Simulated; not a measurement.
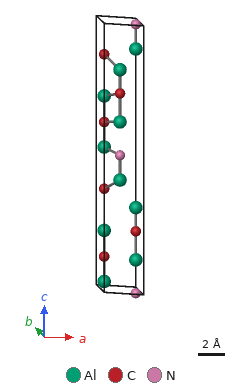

This is the input geometry for a relaxation of a crystal of Al₅C₃N (set up in P6_3mc). The picture is a ball-and-stick view of the cell of the calculation (origin shifted), seen slightly off an axis.

Method: DFT, PBE, plane-wave PAW, default files, scalar-relativistic.

Input
```yaml
crystal:
  lattice:
    - [3.281, 0.0, 0.0]
    - [-1.6405, 2.8414293498, 0.0]
    - [0.0, 0.0, 21.67]
  atoms:
    - { symbol: Al, position: [0.0, 0.0, 0.155] }
    - { symbol: Al, position: [0.0, 0.0, 0.655] }
    - { symbol: Al, position: [0.3333333333, 0.6666666667, 0.261] }
    - { symbol: Al, position: [0.6666666667, 0.3333333333, 0.761] }
    - { symbol: Al, position: [0.3333333333, 0.6666666667, 0.045] }
    - { symbol: Al, position: [0.6666666667, 0.3333333333, 0.545] }
    - { symbol: Al, position: [0.0, 0.0, 0.345] }
    - { symbol: Al, position: [0.0, 0.0, 0.845] }
    - { symbol: Al, position: [0.3333333333, 0.6666666667, 0.455] }
    - { symbol: Al, position: [0.6666666667, 0.3333333333, 0.955] }
    - { symbol: C, position: [0.0, 0.0, 0.0] }
    - { symbol: C, position: [0.0, 0.0, 0.5] }
    - { symbol: C, position: [0.0, 0.0, 0.248] }
    - { symbol: C, position: [0.0, 0.0, 0.748] }
    - { symbol: C, position: [0.3333333333, 0.6666666667, 0.367] }
    - { symbol: C, position: [0.6666666667, 0.3333333333, 0.867] }
    - { symbol: "N", position: [0.3333333333, 0.6666666667, 0.137] }
    - { symbol: "N", position: [0.6666666667, 0.3333333333, 0.637] }
kpoints:
  mp_grid: { grid: [12, 12, 2] }
scf:
  occupations: { method: fermi_dirac, width: 0.05 }
hamiltonian:
  xc: pbe
  pseudopotentials: { kind: paw }
output:
  forces: true
  stress: true
  populations: true
  efg:
    quadrupole_moments_barn: { Al: 0.1466, "N": 0.02044 }
    contact_densities: true
relax:
  f_tol: 0.02
  max_steps: 60
```

Run as
```bash
dft run input.yaml --threads 1 --pin off --max-ram 2560MiB --backend cpu --events-out ev --progress --plain --runs-dir out
```

Q: What does the optimiser find from here?

A: After 5 geometry steps the energy has fallen by 52.7 meV per atom. The largest force component goes from 3.2 to 0.0085 eV/Å. The largest moves, 0.16 Å, are those of N17 and N18. N17 goes along −c. Largest moves by element: N 0.16 Å, Al 0.09 Å, C 0.04 Å. The cell stays as it was. Among the contacts that change: Al5–N17 1.994 → 1.844 Å, Al1–C13 2.015 → 1.946 Å, Al1–N17 1.934 → 1.998 Å, Al3–C15 2.297 → 2.236 Å. Bond angles that change, for instance: Al1–N17–Al5 101.6° → 108.6°, C13–Al1–N17 101.6° → 108.6°, Al1–N17–Al1 116.0° → 110.4°. The space group stays P6_3mc (No. 186). The run took of the order of 3 core-minutes on a shared host.

Step by step:

```csv
step,"E − E(0), meV/atom","largest force component, eV/Å"
0,0.00,3.1730
1,-43.93,1.4136
2,-51.32,0.4617
3,-51.68,0.3759
4,-52.66,0.0407
5,-52.66,0.0085
```

After the run, drawn alike:

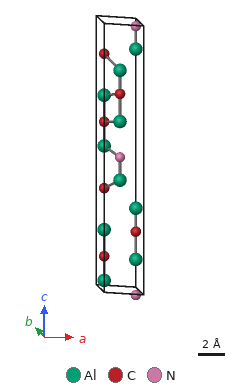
